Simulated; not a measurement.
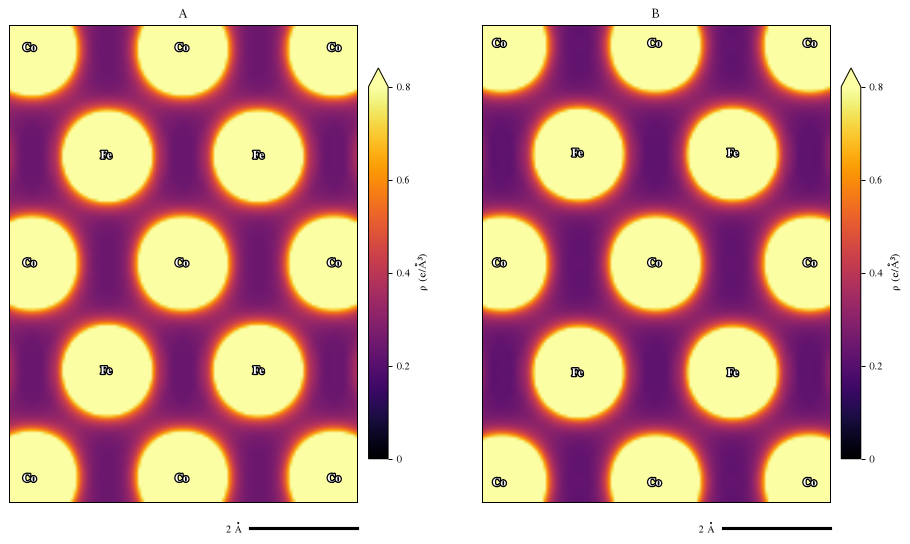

FeCo. The valence pseudo-density of two cells that differ in size, on the (011) plane of each (indices in the axes of the calculation cell), at one length scale and on one colour scale: B has 12.4 Å³ an atom and A 11.7.

Method: Kohn-Sham DFT of a periodic cell, PBE, built-in PAW.

In a PAW calculation such maps are meaningful between the atoms, not at the nuclei.

**What changes from the larger cell to the smaller?**

From the larger cell to the smaller, the shortest Fe–Co contact goes from 2.52 to 2.47 Å, and the density at its midpoint from 0.31 to 0.34 e/Å³; the pressure goes from −11 to −2.5 GPa; the largest moment (Fe) goes from 2.9 to 2.8 μB.

Of two timed runs behind this (PBE single point; inputs of 2 atoms), the shorter needed 2.5 s of wall time and the longer 2.9 s, on 2 threads of Intel Xeon at 2.7 GHz. The hosts were shared, and the program was a development build.
